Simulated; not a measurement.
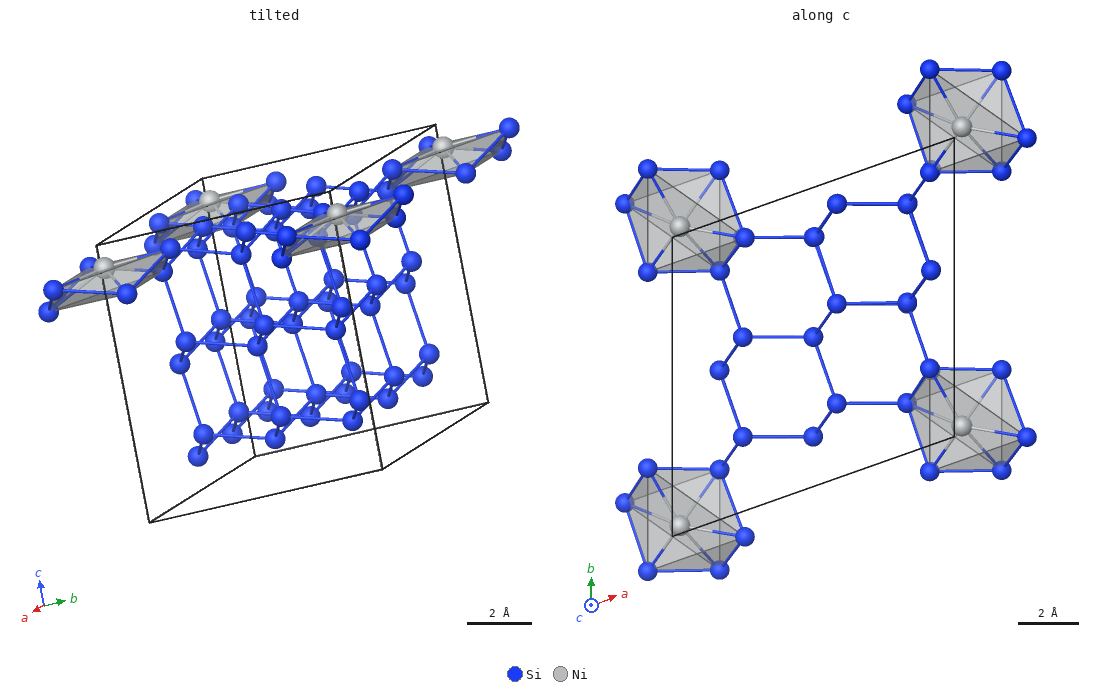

The figure gives a polyhedral picture of the atoms, viewed slightly off an axis and along the c axis. Thin lines show the simulation cell, with boundary atoms drawn in all their periodic places. Some atoms of the next cells are drawn as well. Cell: a = 11.604 Å, b = 11.604 Å, c = 11.604 Å, α = 60.00°, β = 60.00°, γ = 60.00°.

What is this?

Its composition is Si$_{54}$Ni. The lattice is rhombohedral (trigonal R) and the space group R3m (No. 160). One cell contains 54 Si, 1 Ni, 55 atoms in all. Coordination numbers (contacts within bonding distance): Si 4 to 5 (mean 4.1) and Ni 6.

Starting structure: a structure listed in the Materials Project, repeated into a supercell with a point defect put in. Later steps of the study changed the cell or its atoms. A calculation with the program used it as input.

Run time: the PBE path search behind this (55 atoms in its input) took 3.7 min of wall time on 8 threads of Intel Xeon Platinum 8375C (Ice Lake), with a peak memory of 13 GiB. The host was shared, so the time is rough. The program was a development build.
